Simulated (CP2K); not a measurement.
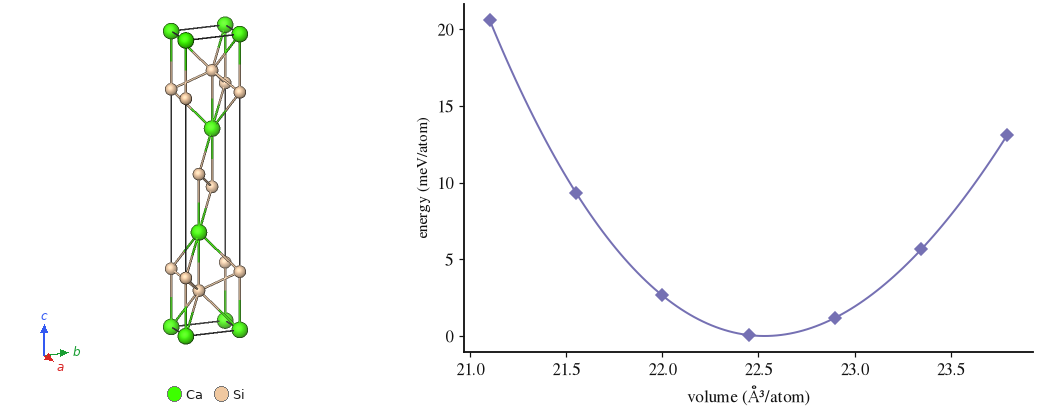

Plotted: energy against volume for CaSi₂, space group R-3m (No. 166). The conventional cell is drawn beside the plot.

Structure:
```
CELL_PARAMETERS angstrom
5.72481 0.00000 0.00000
4.43811 3.61616 0.00000
4.43811 1.57917 3.25313
ATOMIC_POSITIONS crystal
Ca 0.00000 0.00000 0.00000
Si 0.19684 0.19684 0.19684
Si 0.80316 0.80316 0.80316
```

How it was computed, with CP2K 2026.2: DFT in Gaussian orbitals with a plane-wave density, no spin polarisation; energies at scaled volumes of the given cell, shape and fractions fixed, counted from the fit's minimum, third-order Birch-Murnaghan fit. Level: PBE.

| setting | value |
| --- | --- |
| k mesh | 8×8×8 |
| occupations | Fermi–Dirac |
| smearing width | 0.05 eV |
| potentials | GTH PBE with UZH TZVP basis |
| density cutoff | 6123 eV |
| program settings | ngrids 4, basis sets Ca TZVP-MOLOPT-PBE-GTH-q10, basis sets Si TZVP-MOLOPT-PBE-GTH-q4, cutoff ry 450 Ry, rel cutoff ry 60 Ry |

From this curve and the settings, what does the calculation give for the pressure at the same points?

The pressure falls from 4.89 GPa at volume 21.10 Å³/atom to −3.17 GPa at 23.80 Å³/atom, and changes sign near 22.53 Å³/atom.

```
volume (Å³/atom)  pressure (GPa)
           21.10            4.89
           21.55            3.18
           22.00            1.63
           22.45            0.24
           22.90           -1.02
           23.35           -2.15
           23.80           -3.17
```

Limits of the calculation: shape and atomic fractions are frozen while scaling, which makes layered, chain and framework solids too stiff.

Run time: the PBE equation of state behind this (3 atoms in its input) took 9.6 min on one thread of Intel Xeon Platinum 8488C (Sapphire Rapids). The host was shared with other jobs.
